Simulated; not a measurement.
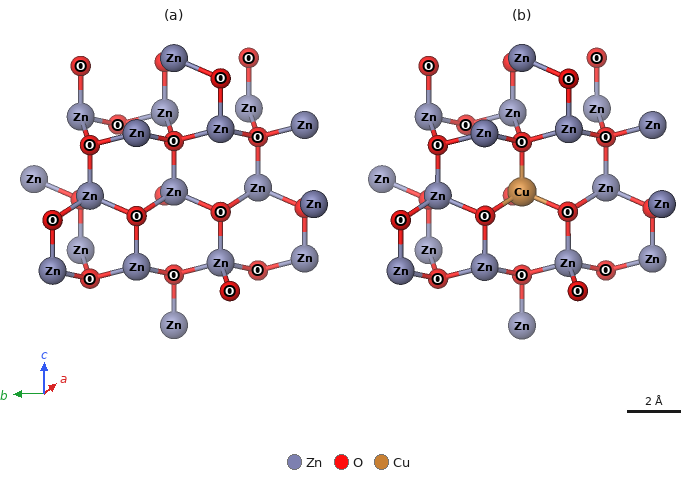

Left: perfect ZnO. Right: the same region with one point defect, after relaxing the atoms in a supercell of 48 sites. A ball-and-stick model of the atoms within 6.0 Å of one point, in a slice 4.2 Å thick across the line of sight, seen from a free direction.

Method: DFT PBE, scalar-relativistic, plane waves, PAW. Settings: plane-wave cutoff 420 eV; k-point mesh 2 × 2 × 2; occupations gaussian; smearing width 0.01 eV; mesh shifted by (0.5, 0.5, 0.5); collinear spin. The cell is small and the k-mesh coarse, so the numbers are rough. A uniform background neutralises the charged cell. The axes drawn are those of the host's conventional cell.

**Which defect is it?**

A zinc atom is replaced by copper.

The charge state of the cell is +1.

**What does the relaxation do around it?**

In the host the Zn atom has 4 O at 2.00 to 2.01 Å; the Cu atom ends with 4 O at 1.97 Å. Of the host's atoms, an oxygen atom moves furthest from its site, by 0.04 Å. The cell's net moment is 2.00 μB.

Wall time of the runs with 48 atoms in the input, where recorded: PBE single point, 22 s on 4 threads of Arm Neoverse V1; PBE relaxation, 4.5 min on 4 threads of Arm Neoverse V2. This isn't a like-for-like benchmark. The machines were shared with other jobs. The program was a development build.
